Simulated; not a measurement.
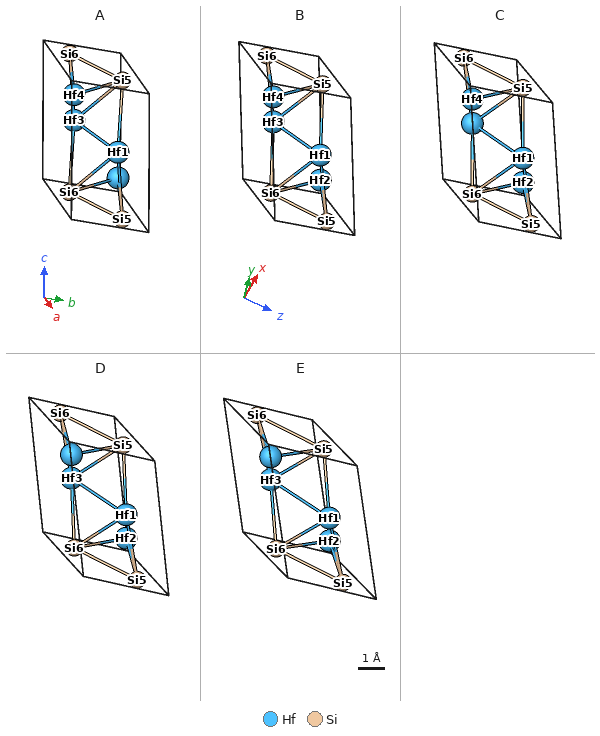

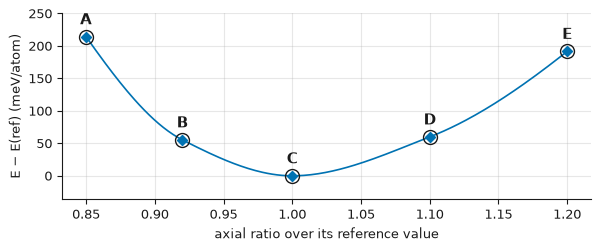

Energy scan for crystalline Hf2Si (I4/mcm), in which the ratio of the cell's length along z to its lengths across, counted as 1 for the reference, is changed at fixed volume (a c/a path), with the atoms kept at their fractional coordinates. x, y and z are the Cartesian axes of the input. The lettered frames are marked on the plot. The picture is a ball-and-stick view of the cell of the calculation, seen slightly off an axis.

Method: DFT PBEsol, scalar-relativistic, plane waves, PAW. Settings: plane-wave cutoff 420 eV; k-point mesh 14 × 14 × 14; occupations gaussian; smearing width 0.15 eV; no spin polarisation. Energies (free energies at the smearing named) are counted from the relaxed crystal.

What does the scan show?

Answer. The lowest computed point lies at the relative ratio 1.00 (0.0 meV/atom). At the ends of the scan the energy is 214.3 meV/atom (0.85) and 191.7 meV/atom (1.20). The distortion keeps the space group I4/mcm. At the relative ratio 1.20 the cell of the drawing goes a 5.273 → 5.216 Å, b 5.273 → 5.216 Å, c 5.273 → 5.216 Å, α 103.8° → 108.1°, β 103.8° → 108.1°, γ 121.6° → 112.3°.

Time and hardware: 5 of the runs behind this (PBEsol single point; inputs of 6 atoms) needed 1.9 to 2.4 min of wall time each (median 2 min), on one thread of Arm Neoverse V1. Launch command: `dft run input.yaml --threads 1 --pin off --max-ram 2560MiB --backend cpu --events-out ev --progress --plain --runs-dir out`. The hosts were shared with other jobs. The program was a development build.
